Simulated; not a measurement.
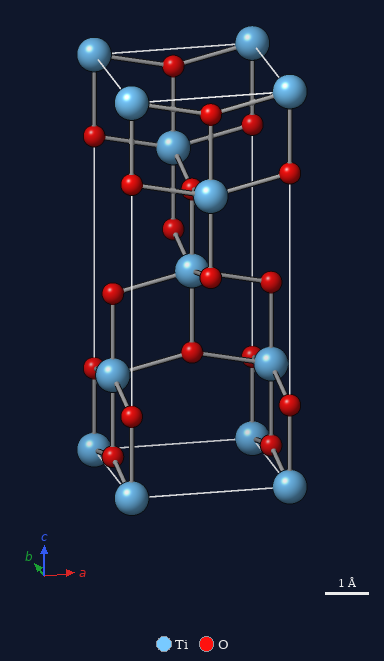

Normal modes of a crystal of TiO₂, space group I4₁/amd (No. 141), at the zone centre. A ball-and-stick model of the conventional cell (2 times the calculation's cell), seen from a free direction. Lengths and directions refer to the drawn axes.

Method: DFT PBE, scalar-relativistic, plane waves, PAW. Set-up: plane-wave cutoff 420 eV; k-point mesh 10 × 10 × 10; occupations fixed; no spin polarisation.

Frequencies are those without the non-analytic (LO–TO) term.

> Give the spectrum at this point.

The calculation's cell holds 6 atoms, so there are 15 optical modes, in 10 levels. The optical modes span 3E_g + 2E_u + A₂u + 2B₁g + A₁g + B₂u. No level is unstable.

| level | symmetry | frequency (cm⁻¹) | activity |
| --- | --- | --- | --- |
| 1 | E_g | 111 | Raman-active |
| 2 | E_g | 175 | Raman-active |
| 3 | E_u | 207 | infrared-active |
| 4 | A₂u | 301 | infrared-active |
| 5 | B₁g | 360 | Raman-active |
| 6 | E_u | 395 | infrared-active |
| 7 | B₁g | 478 | Raman-active |
| 8 | A₁g | 495 | Raman-active |
| 9 | B₂u | 521 | silent |
| 10 | E_g | 599 | Raman-active |

The displacement patterns (one member of each degenerate set), 6 of the levels:

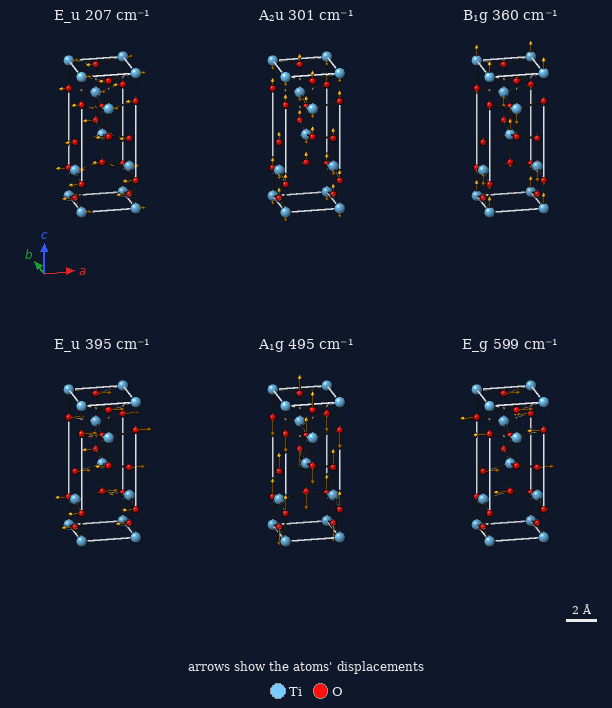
